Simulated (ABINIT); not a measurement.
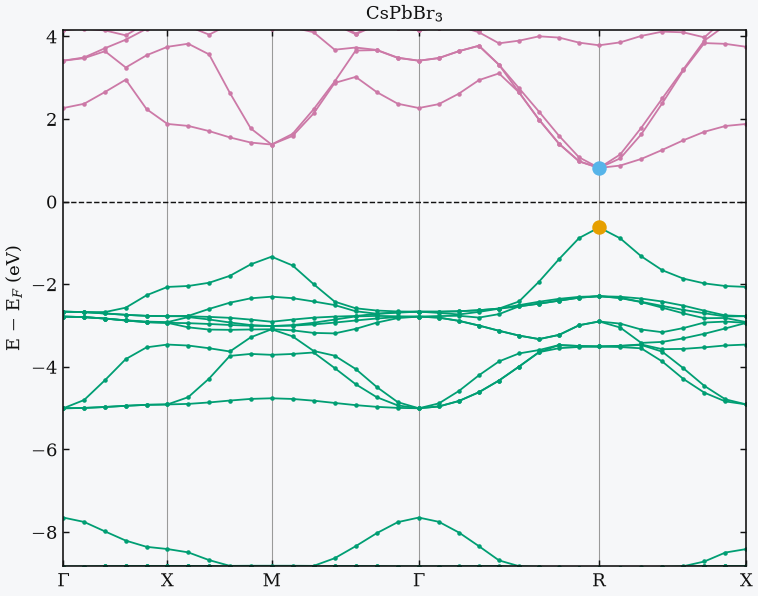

Band structure of cubic perovskite-type CsPbBr₃, space group Pm-3m, 5 atoms in the cell (cubic a = 5.870 Å). Computed with ABINIT 10.8.3 (patched build): PBEsol, PseudoDojo NC SR PBEsol v0.4.1 standard, no spin polarisation, no spin-orbit coupling, 5×5×5 k mesh, 762 eV cutoff, Fermi-Dirac smearing of 0.05 eV. Energies are counted from the Fermi level.

The material is gapped. The gap along this path is 1.44 eV and direct: both edges lie at R. The top valence level at R is a single band, not degenerate (spin aside). The top valence band spans 2.0 eV and the lowest conduction band 2.3 eV. The direct gaps are 4.93 eV at Γ, 3.95 eV at X and 2.71 eV at M.

Spin-orbit coupling is left out, which matters for Pb and Br. CsPbBr3 is cubic only at high temperature; at room temperature it is distorted.

Time and hardware: the PBEsol band structure behind this (5 atoms in its input) needed 2.7 min of wall time on 4 MPI ranks of Arm Neoverse V1. Command: `mpirun --bind-to none -np 4 abinit run.abi > log 2>&1`. The host was shared with other jobs.
